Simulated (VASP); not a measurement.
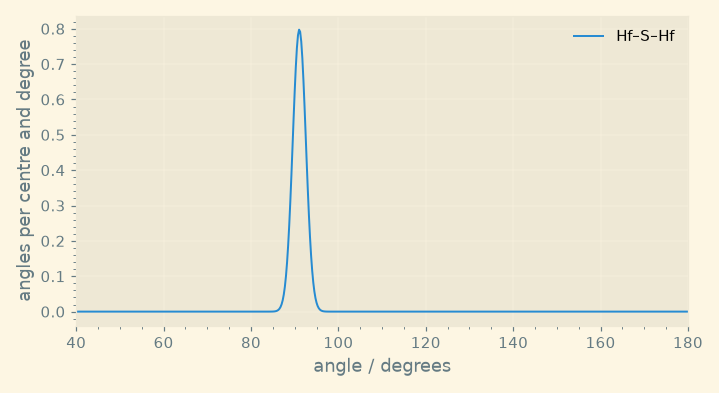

Bond-angle distributions computed from the structure of HfS₂; each angle is a Gaussian of σ = 1.5°. Bonds counted: Hf–S up to 3.26 Å. Basis of the simulation: coordinates from a relaxation with VASP Kohn-Sham DFT of a periodic cell, PBE, VASP PAW PBE potentials, minimal, release 54 in VASP 6.6.1.

Q: Where do the angles cluster?

A: Hf–S–Hf: 91° (3 per centre)

The structure has space group P-3m1 (No. 164); other forms of this composition would give other results.

Timing: the PBE cell relaxation behind this (3 atoms in its input) took 4.4 min on one MPI rank of Intel Xeon Platinum 8488C (Sapphire Rapids). The command was `mpirun -np 1 vasp_std > vasp.out`. The host was shared with other jobs.
